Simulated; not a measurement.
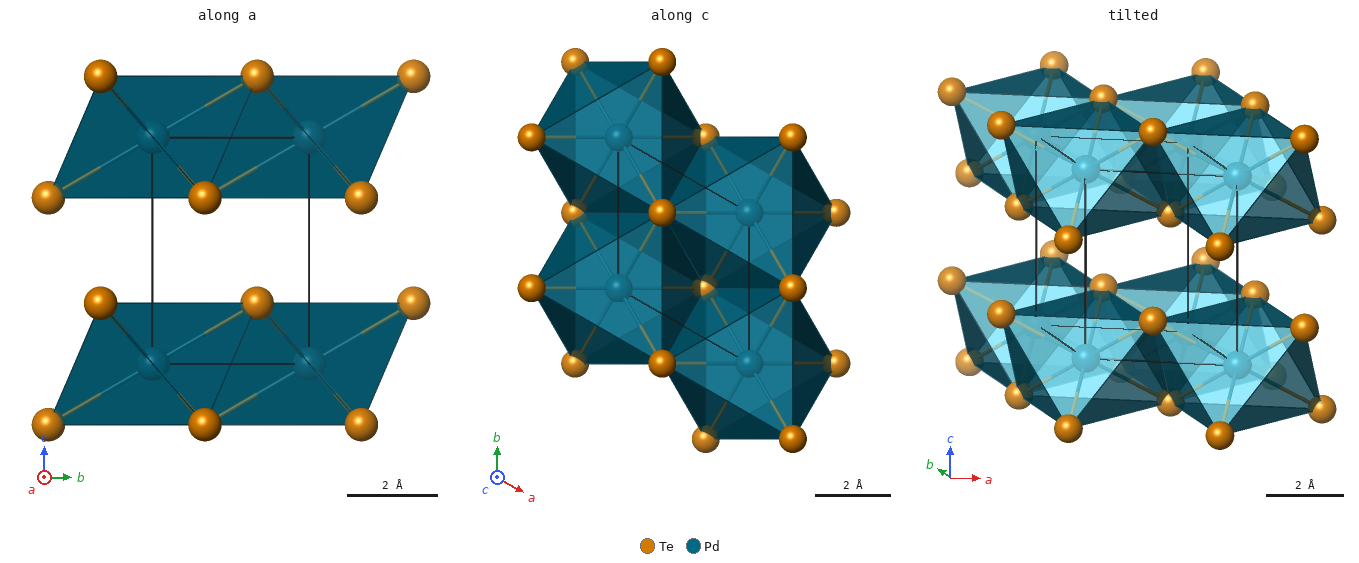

The figure gives a polyhedral picture of the atoms, viewed along the a axis, along the c axis and slightly off an axis. The parallelepiped is the conventional unit cell. A few atoms beyond the faces are included.

Counted as bonded: Pd–Te up to 3.40 Å (cut-off distances).

The composition is Te2Pd.

Q: What is the name of this structure type?

A: Cadmium iodide (CdI₂, 1T) type.

Q: Which atoms are bonded to Pd?

A: Six Te in a distorted octahedral arrangement at about 2.7 Å.

Q: Which atoms are bonded to Te?

A: Each Te has three Pd in a trigonal pyramidal arrangement at about 2.7 Å.

Q: Does the bonding give isolated units, chains, sheets or a framework?

A: The contacts within bonding distance build Te2Pd layers parallel to (001).

Q: What polyhedra appear, and what do they share?

A: The polyhedra are PdTe6 octahedra; they share edges.

Its origin is a structure as deposited in the Crystallography Open Database. Earlier steps of the study may have refined or changed the cell and positions. The program was used for an electronic-structure calculation on it.

Time and hardware: the PBEsol phonon run behind this took 4.9 min of wall time on one thread of Arm Neoverse V2, with a peak memory of 2.2 GiB. The command was `dft run input.yaml --threads 1 --pin off --max-ram 4096MiB --backend cpu --events-out ev --progress --plain --runs-dir out`. The host was shared, so the time is rough. The program was a development build.
